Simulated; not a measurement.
# Run report: Ti, single-point calculation

The run: single-point calculation of Ti (Im-3m, 1 atom in the cell). Method and program: DFT PBE, scalar-relativistic, plane waves, PAW, spin-polarised.

The structure derives from an entry of the Crystallography Open Database. Figures and captions count atoms from 1; the log counts them from 0 in places.

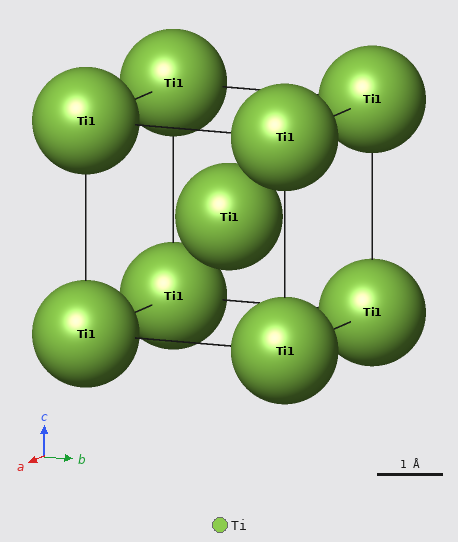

The input geometry (spheres-only view of the cell 2 times as large as that of the calculation, set on its symmetry axes, seen slightly off an axis; atoms are numbered from 1 in the order of the input).

Results in brief

| quantity | value |
| --- | --- |
| outcome | converged |
| space group (tolerance 0.01 Å) | Im-3m (229) |
| electrons treated | 12 |
| free energy | −2499.5243 eV |
| Fermi energy | 11.963 eV |
| gap on the k-point mesh | none (metallic) |
| net moment of the cell | 0.90 μB |
| integrated absolute moment | 0.90 μB |
| pressure | −6.36 GPa |
| largest force (length of the vector) | under 0.001 eV/Å |
| hardware | 1 thread of AMD EPYC (Zen 4), 10 GiB of memory available, shared host |
| wall time | 7.5 s |
| peak memory | 0.49 GiB |

Notes

The program warns: the SCF threshold is looser than advised for the printed stress. The cell is under a tension of 6.4 GPa at this level, so it is not at its volume of zero pressure.

Input
```yaml
crystal:
  lattice:
    - [-1.6751874744, 1.6751874744, 1.6751874744]
    - [1.6751874744, -1.6751874744, 1.6751874744]
    - [1.6751874744, 1.6751874744, -1.6751874744]
  atoms:
    - { symbol: Ti, position: [0.0, 0.0, 0.0], spin: 0.9 }
basis:
  ecutwfc: 520.0
kpoints:
  mp_grid: { grid: [22, 22, 22] }
hamiltonian:
  xc: pbe
scf:
  occupations: { method: gaussian, width: 0.15 }
  lower_state_search: "off"
output:
  forces: true
  stress: true
  eigenvalues: true
  populations: true
magnetization:
  spin_polarized: true
  initial_magnetization: 0.9
  spin_locking: { lock_magnetization: hard }
```

Launched with:
```bash
dft run input.yaml --threads 1 --pin off --max-ram 2048MiB --backend cpu --events-out ev --progress --plain --runs-dir out
```

The program's output
```
Warning: output.stress: scf.convergence.dr2_threshold = 1e-7 eV (the SCF's general default) is looser than the 1e-10 eV advised for a printed stress (1e-10 eV for each atom of the cell: 1). What an SCF threshold leaves in a stress goes as its square root, and in the free energy as the threshold itself, and one threshold admits the most on a small cell: of the crystals measured, under no hybrid functional and no lock of the moments, on runs that ended without the residual-converged pass, on stresses that held no estimate of that error, the worst erred by over 100 MPa in a component at 1e-7 eV an atom and by under 5 at 1e-10. Set scf.convergence.dr2_threshold to 1e-10 eV or tighter. The threshold is an SCF's pass mark: one that does not reach it within its budget of iterations ends unconverged, or closes short of it on a stop that the run arms, and scf.convergence.dr2_threshold's page says what that costs each kind of run
Engine: dft, x86_64-unknown-linux-gnu
Pseudopotentials: kind: paw
Pseudopotential: Ti, paw, valence charge 12, recommended cutoff 420 eV (normal), Ti.paw
Functional definition: PBE
  parameter kappa = 0.804
  parameter beta = 0.06672455060314922
  exchange = pbe_x(kappa = kappa, mu = beta*pi^2/3)
  correlation = pbe_c(beta = beta)
Crystal: 1 atoms, lattice volume = 18.804 Å³
Basis set: ecut = 520 eV, 531 PW (Γ), exchange–correlation on 48×48×48 points (8 copies of the dense FFT grid, shifted against one another)
Bands: 11, of which v1, the nominal top of the filled ones, is band 6 counted from 1 (5 counted from 0)
Symmetry: 48 space group operations
Space group: Im-3m (ITA 229), of the structure as read, at distance tolerance 2.7e-5 Å
Magnetic group: BNS 229.140 (UNI 1642), of the structure as read, at distance tolerance 2.7e-5 Å
k-points: 328 of 10648
Non-local potential: Ti, projectors of the file, l = 0: 3, l = 1: 2, l = 2: 3, l = 3: 1
PAW form: soft (Blöchl's): semilocal exchange-correlation on the pseudo side does not see the compensation charge
PAW one-centre angular grid: Ti, 590 points (default); XC on 64 Gauss nodes
Initial density: superposition of atomic densities (chi_scale 0.1, normalization cell)
Starting moments: Σ|m| = 0.9 μB on 1 of 1 site
Initial wavefunctions: pseudopotential atomic-orbital guess
Functional: x = pbe(κ = 0.804, μ = 0.2195149727645171), c = pbe(β = 0.06672455060314922)
SCF iter   1: F=—  HF=-2499.627877 eV  |F-HF|=—  |Δ(HF+E_count)|=         —  Δρ=4.83e-2 (↑4.83e-2 ↓1.19e-2)  dr2=5.42e-1  dr2_m=1.07e-1  M=0.900 μB ∫|m|=0.900 μB  β_m=0.30  ethr=3.10e-3  ⟨swp⟩=4.6  Hψ=36784  notcnv=0
preconditioner: auto → none  [metal: Δε(μ)=0.003 eV  Ē_g=5.673 eV  σ=0.150 eV  W_gap=0.01  n_scr=0 (ndim 8)  ℏωp=17.1 eV  f_vac=0.000  D(μ)=2.07/eV (n_scr^D=18)]
SCF iter   2: F=—  HF=-2499.498763 eV  |F-HF|=—  |Δ(HF+E_count)|=   1.29e-1  Δρ=2.00e-2 (↑2.00e-2 ↓1.42e-2)  dr2=3.32e-2  dr2_m=4.53e-2  M=0.900 μB ∫|m|=0.900 μB  β_m=0.37  ethr=3.10e-3  ⟨swp⟩=2.1  Hψ=15558  notcnv=0  defer=206
SCF iter   3: F=—  HF=-2499.512223 eV  |F-HF|=—  |Δ(HF+E_count)|=   1.35e-2  Δρ=1.03e-2 (↑8.70e-3 ↓1.03e-2)  dr2=2.16e-3  dr2_m=1.47e-2  M=0.900 μB ∫|m|=0.900 μB  β_m=0.64  ethr=2.77e-4  ⟨swp⟩=2.2  Hψ=10504  notcnv=0  defer=206
SCF iter   4: F=—  HF=-2499.524122 eV  |F-HF|=—  |Δ(HF+E_count)|=   1.19e-2  Δρ=8.30e-4 (↑8.30e-4 ↓6.52e-4)  dr2=5.38e-5  dr2_m=6.87e-5  M=0.900 μB ∫|m|=0.900 μB  β_m=0.79  ethr=1.80e-5  ⟨swp⟩=2.0  Hψ=13960  notcnv=0  defer=206
SCF iter   5: F=—  HF=-2499.524267 eV  |F-HF|=—  |Δ(HF+E_count)|=   1.45e-4  Δρ=2.36e-4 (↑2.11e-4 ↓2.36e-4)  dr2=1.08e-5  dr2_m=6.28e-6  M=0.900 μB ∫|m|=0.900 μB  β_m=0.89  ethr=4.48e-7  ⟨swp⟩=2.0  Hψ=11250  notcnv=0  defer=207
SCF iter   6: F=—  HF=-2499.524285 eV  |F-HF|=—  |Δ(HF+E_count)|=   1.83e-5  Δρ=5.64e-5 (↑4.41e-5 ↓5.64e-5)  dr2=1.11e-7  dr2_m=4.08e-7  M=0.900 μB ∫|m|=0.900 μB  β_m=0.95  ethr=8.98e-8  ⟨swp⟩=2.1  Hψ=10538  notcnv=0  defer=207
iter 7 did not close the SCF: its close was put off for a magnetic moment that had not settled (scf_convergence_deferred on its scf_iter line)
SCF iter   7: F=-2499.524286 eV  HF=-2499.524286 eV  |F-HF|=3.34e-9  |Δ(HF+E_count)|=   1.53e-6  Δρ=1.56e-5 (↑1.56e-5 ↓7.89e-6)  dr2=3.84e-8  dr2_m=1.69e-8  M=0.900 μB ∫|m|=0.900 μB  β_m=0.97  ethr=8.33e-10  ⟨swp⟩=6.0  Hψ=31884  notcnv=0
SCF iter   8: F=-2499.524287 eV  HF=-2499.524287 eV  |F-HF|=4.23e-10  |Δ(HF+E_count)|=   3.87e-8  Δρ=1.53e-6 (↑1.53e-6 ↓1.03e-6)  dr2=6.63e-11  dr2_m=2.79e-10  M=0.900 μB ∫|m|=0.900 μB  ethr=3.20e-10  ⟨swp⟩=2.1  Hψ=23771  notcnv=0
SCF 1 converged in 8 iterations: F = -2499.524287 eV  dr2 = 6.63e-11
  greatest PAW one-centre occupation: 0.999 electrons in one spin orbital (limit 2), on the Ti atom at site 0 (counted from 0), in its partial waves of l = 0
```

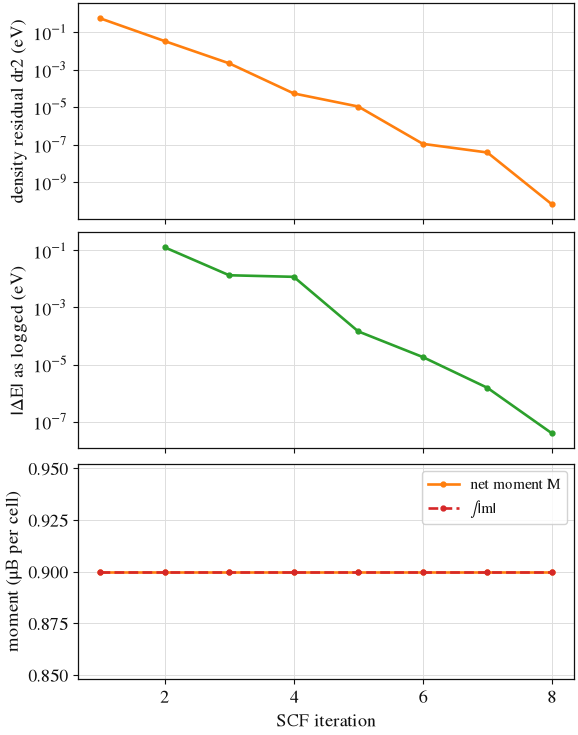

Convergence of the self-consistent field: density residual dr2, size of the energy change and magnetic moment against the SCF iteration. The residual falls at every step. The net moment stays at 0.9 μB per cell.

```
SCF converged after 8 iterations
Stability checked in part: among states of this total moment the steps that led to this state did not find it unstable. No probe was made; neither looks for a lower state of another moment (fixed_total_moment; see scf.lower_state_search)
Magnetization: 0.9000 μB (6.4500 up, 5.5500 down)
Absolute magnetization: 0.9000 μB (∫|ρ↑−ρ↓|, with the PAW one-centre terms)
Spin contamination: 0.0015 ħ² per cell (⟨S²⟩ above its minimum at these occupations)
Per-site moments (μB) at R_I (Å): [(0.6678861870410288, 1.1968727998688127)]
Free energy (F): -2499.524287 eV
Harris-Foulkes:  -2499.524287 eV  (|F-HF|=4.23e-10)
Internal energy: -2499.497027 eV  (E = F + TS)
E sigma→0 (E₀):  -2499.510657 eV
Entropy (-TS):   -0.027260 eV (-27.260 meV/atom)
Fermi energy:    11.962795 (↑ 11.976633, ↓ 11.948957) eV
--- Per-component energies (eV) ---
  E_band       = -172.066534
  E_kinetic    = 270.802169
  E_local      = -856.890558  (includes V_loc(G=0)·N_el)
  E_nonlocal   = 8.389655
  E_hartree    = 348.786284
  E_xc         = -96.843824
  E_vxc        = -121.095176  (∫ρ·V_xc dr)
  E_paw        = -1047.578981  (= ΣΔE_a)
  E_vpaw       = -170.844941  (= ΣTr[D̂ρ^β])
  E_aug_tail   = 0.000047  (compensation charges beyond the density's cutoff)
  E_ewald      = -1126.161819
  E_smearing   = -0.027260  (= −TS)
  E_closure    = 0.000000  (closes the sum)
  Σ components = -2499.524287   (vs F -2499.524287, Δ=0.00e0)
--- Forces (eV/Å), atoms counted from 1 ---
  atom   1  Ti    -0.00000000    -0.00000000     0.00000000
  max |Σ_I F_I| component: 4.72e-32 eV/Å
--- Stress (GPa, compression-positive) ---
       -6.364274       0.000000      -0.000000
        0.000000      -6.364274       0.000000
       -0.000000      -0.000000      -6.364274
  P = ⅓ Tr σ = -6.3643 GPa (-63.643 kbar)
--- Band table (eV; the first three rows and the last of 656) ---
  k-point 0 ↑: bands = ["-44.9736", "-20.9230", "-20.9230", "-20.9230", "5.8828", "12.4984", "12.4984", "12.4984", "14.2908", "14.2908", "28.4950"]
  k-point 1 ↑: bands = ["-44.9717", "-20.9340", "-20.9265", "-20.9230", "5.9488", "12.4695", "12.4915", "12.5451", "14.2559", "14.2922", "28.3622"]
  k-point 2 ↑: bands = ["-44.9661", "-20.9660", "-20.9366", "-20.9231", "6.1441", "12.3861", "12.4643", "12.6834", "14.1661", "14.2975", "27.9577"]
  k-point 327 ↓: bands = ["-44.2509", "-20.7216", "-20.7216", "-20.7216", "10.2930", "10.2930", "15.8632", "15.8632", "15.8632", "20.0966", "20.0966"]
--- Löwdin populations: 1 site ---
  site symbol       q [e]    m [muB]
     0     Ti     11.8475     0.8406
  spilling = 0.012711 (of n_electrons = 12.000000)
```

File populations.tsv
```
# site	symbol	l	j	q_up	q_dn
# orbitals = lowdin
# n_electrons = 12.000000
# spilling = 0.012711
0	Ti	0_3S	-	0.969153	0.967586
0	Ti	0_4S	-	0.493090	0.453257
0	Ti	1_3P	-	2.996549	2.993522
0	Ti	2_3D	-	1.885243	1.089067
```

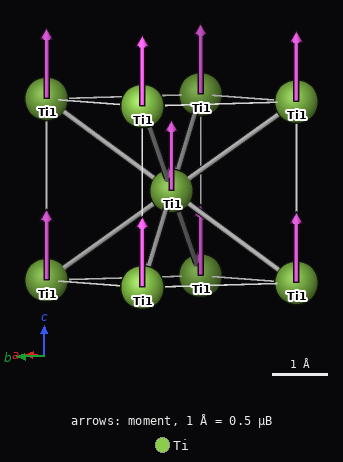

Magnetic moments of the sites as pink arrows (ball-and-stick view of the cell 2 times as large as that of the calculation, set on its symmetry axes, seen at an oblique angle; atoms are numbered from 1 in the order of the input); small moments hardly show. The run is collinear, so the axis drawn is arbitrary. Site moments: Ti1 (0.67 μB). They are counted near the atoms and needn't add up to the moment of the cell.

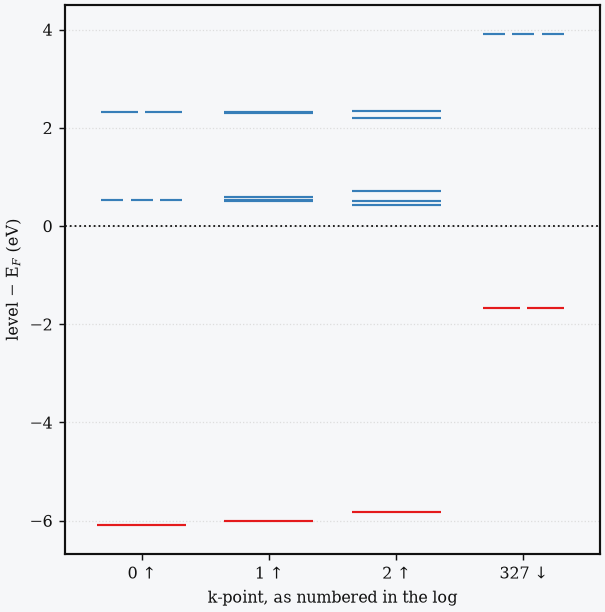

Kohn–Sham levels near the Fermi level (dotted) at the few k-points that the log prints; levels within 0.02 eV of each other stand side by side. The system is metallic on the full mesh.
